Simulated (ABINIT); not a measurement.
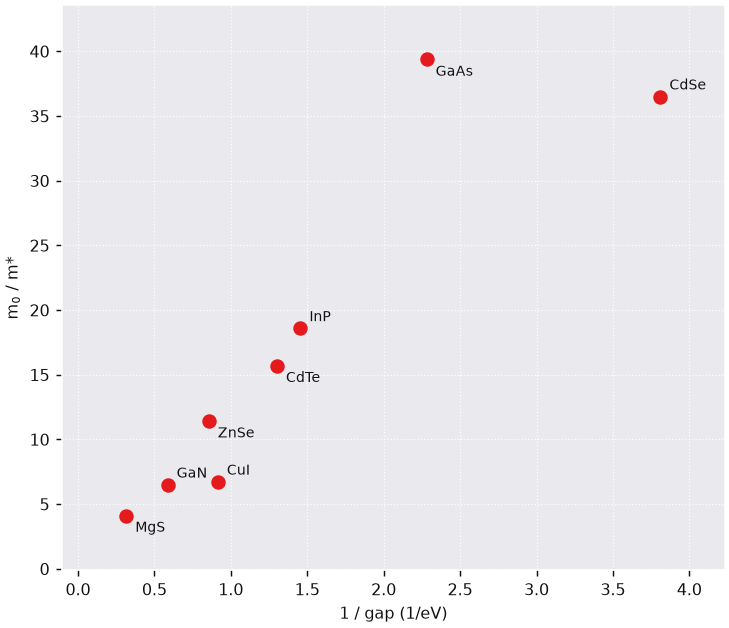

Inverse electron mass at the conduction-band bottom at Γ (harmonic mean of the principal masses, from density-functional perturbation theory in ABINIT) against the inverse direct gap on the same cell, functional and potentials, for zincblende compounds. No spin polarisation, no spin-orbit coupling; potentials: JTH PAW LDA v2.0, PseudoDojo NC SR LDA v0.4.1 standard, PseudoDojo NC SR PBE v0.4.1 standard and PseudoDojo NC SR PBEsol v0.4.1 standard.

How does the electron mass follow the gap?

Answer. The two-band k·p rule m0/m* = 1 + Ep/Eg turns each pair into an energy Ep: CdSe 9.3, GaAs 16.8, InP 12.1, CdTe 11.3, CuI 6.3, ZnSe 12.2, GaN 9.4 and MgS 9.9 eV, with a median of 10.6 eV. Ep varies from compound to compound, so the gap fixes the mass only roughly.

| compound | functional | a (Å) | gap at Γ (eV) | m*/m0 |
| --- | --- | --- | --- | --- |
| CdSe | LDA | 6.141 | 0.262 | 0.0274 |
| GaAs | PBEsol | 5.654 | 0.438 | 0.0254 |
| InP | PBE | 5.869 | 0.687 | 0.054 |
| CdTe | PBE | 6.482 | 0.768 | 0.064 |
| CuI | PBE | 6.063 | 1.093 | 0.149 |
| ZnSe | PBEsol | 5.668 | 1.168 | 0.088 |
| GaN | PBEsol | 4.507 | 1.705 | 0.154 |
| MgS | LDA | 5.666 | 3.166 | 0.243 |

This Ep is only what the two-band rule gives at this level of theory; tabulated Kane energies are larger. An understated gap makes such a mass too light. Spin-orbit coupling is left out, which matters for I, Te, In, Se and As. InP and CdTe: the cell was built from a pattern and not relaxed, so its bond lengths can be off. The usual form of CdSe is wurtzite, though both occur. The usual form of GaN is wurtzite. The usual form of MgS is rocksalt.

Time and hardware: 16 timed runs behind this (inputs of 2 atoms) took 10 s to 6 min of wall time each (median 36 s), on 1 to 4 threads or MPI ranks of various AMD EPYC, Arm Neoverse and Intel Xeon processors. For example: LDA single point (2 runs), 12 to 19 s each on one thread; PBEsol single point (3 runs), 18 to 44 s each on 1 to 4 threads or MPI ranks; PBE single point (3 runs), 28 s to 2.8 min each on one thread. The times give a sense of scale, and aren't a controlled comparison. The hosts were shared, so the times are rough.
